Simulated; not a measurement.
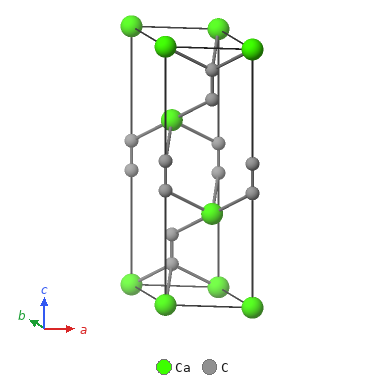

System: CaC₂, space group R-3m (No. 166). The picture shows the conventional cell.

Starting cell:
```
CELL_PARAMETERS angstrom
1.76712 1.02025 3.58704
-1.76712 1.02025 3.58704
0.00000 -2.04050 3.58704
ATOMIC_POSITIONS crystal
Ca 0.00000 0.00000 0.00000
C 0.55717 0.55717 0.55717
C 0.44283 0.44283 0.44283
```

Computed with an electronic-structure code: infrared-active and silent optical phonons at the zone centre of an insulator with atoms at rest in the given cell, intensity summed over the level, zero macroscopic field, imaginary frequencies are negative; PAW. Level: LDA, no spin polarisation.

- wave cutoff: 420 eV
- k mesh: 9×9×9
- occupations: fixed
- pressure: 20 GPa

Describe the result: the infrared spectrum of the zone-centre phonons.

The strongest infrared line is at 429.5 cm⁻¹, followed by 323.0 (51 % of it).

| frequency (cm⁻¹) | degeneracy | infrared ((D/Å)²/amu) |
| --- | --- | --- |
| 323.0 | 1 | 8.43 |
| 359.9 | 2 | 0 |
| 429.5 | 2 | 16.4 |
| 2014.9 | 1 | 0 |

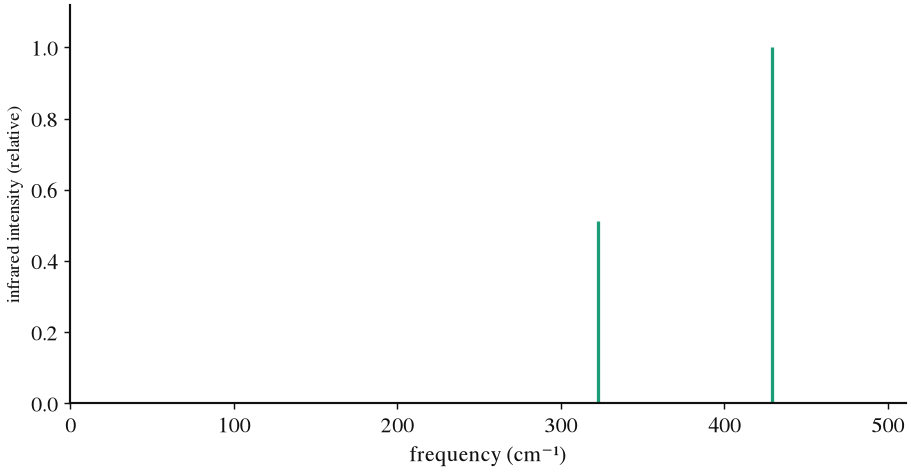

The spectrum is scaled to its strongest line. These are zero-field (TO) frequencies; inactive modes don't show.

Limits of the calculation: odd k mesh can miss points on the zone edge.

Timing: the LDA phonon run behind this took 37 s of wall time on one thread (processor not recorded). The program was a development build.
